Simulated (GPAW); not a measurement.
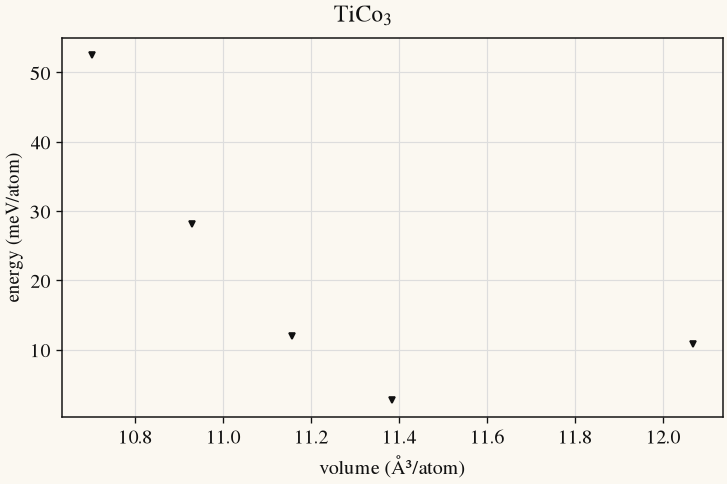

The picture above shows the energy against volume for TiCo₃, space group Pm-3m (No. 221).

Cell as given: a = 3.571 Å, b = 3.571 Å, c = 3.571 Å, α = 90.00°, β = 90.00°, γ = 90.00°; 4 atoms.

Computed with GPAW 26.7.0: PAW DFT in plane waves, on a grid or in atomic orbitals, collinear spins; energies at scaled volumes of the given cell, shape and fractions fixed, counted from the fit's minimum, third-order Birch-Murnaghan fit. Level: r2SCAN, collinear spin.

k mesh 6×6×6; occupations Fermi–Dirac; smearing width 0.05 eV; potentials GPAW PAW data sets (gpaw data 1.2.1); wave cutoff 600 eV; program settings basis pw.

The points at volume 11.61 Å³/atom and 11.84 Å³/atom are left out of the plot. What values does the calculation give there?

```json
{"volume (Å³/atom)": "11.61", "energy (meV/atom)": "-0.05"}
{"volume (Å³/atom)": "11.84", "energy (meV/atom)": "2.95"}
```

Note: the fit and the printed pressures may not fully agree, or the minimum may lie near the end of the range.

Time and hardware: the r2SCAN equation of state behind this (4 atoms in its input) took 20 min (wall time) on one thread of Arm Neoverse V2. The host was shared, so the time is rough.
